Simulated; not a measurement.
# SrN2: the cost of one run

Method: DFT PBE, scalar-relativistic, plane waves, PAW.

## 1. The system as given

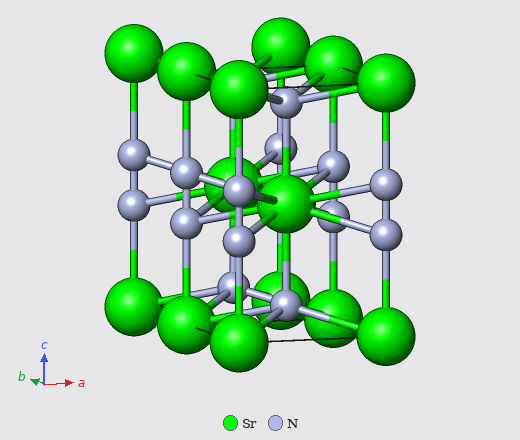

The starting structure, seen slightly off an axis (strontium green, nitrogen light blue). 1×2×1 cells are drawn. Atoms on the faces are drawn again on the opposite ones. The cell drawn here is the conventional one, which holds 2 of the cells typed in the input.

Structure file:

```cif
data_structure
_symmetry_space_group_name_H-M 'P 1'
_symmetry_Int_Tables_number 1
_cell_length_a 4.1565
_cell_length_b 4.1565
_cell_length_c 4.1565
_cell_angle_alpha 124.915
_cell_angle_beta 124.915
_cell_angle_gamma 81.679
_cell_volume 46.47
loop_
_atom_site_label
_atom_site_type_symbol
_atom_site_fract_x
_atom_site_fract_y
_atom_site_fract_z
_atom_site_occupancy
Sr1 Sr 0.00000 0.00000 0.00000 1
N1 N 0.40063 0.40063 0.00000 1
N2 N 0.59937 0.59937 0.00000 1
```

It is the result of an earlier relaxation at this level (volume 15.49 Å³/atom; gap on the mesh: none (metal)).

## 2. Volume × 0.97

The input, input.yaml:

```yaml
crystal:
  lattice:
    - [-1.9025847198, 1.9025847198, 3.1128069548]
    - [1.9025847198, -1.9025847198, 3.1128069548]
    - [1.9025847198, 1.9025847198, -3.1128069548]
  atoms:
    - { symbol: Sr, position: [0.0, 0.0, 0.0] }
    - { symbol: "N", position: [0.4006304863, 0.4006304863, 0.0] }
    - { symbol: "N", position: [0.5993695137, 0.5993695137, 0.0] }
basis:
  ecutwfc: 420
kpoints:
  mp_grid: { grid: [16, 16, 16] }
hamiltonian:
  xc: pbe
scf:
  occupations: { method: gaussian, width: 0.1 }
output:
  forces: true
  stress: true
  eigenvalues: true
relax:
  adjacent_minimum: "off"
  f_tol: 0.01
  max_steps: 30
  cell: { stress_tol: 0.1, fix: [volume] }
```

Command:

```
dft run input.yaml --threads 1 --pin off --max-ram 2560MiB --backend cpu --events-out ev --progress --plain --runs-dir out
```

What time and memory should one allow on 1 thread of Intel Xeon at 2.50GHz (Skylake/Cascade Lake), shared host?

About 2.4 min, with a peak of 0.54 GiB.
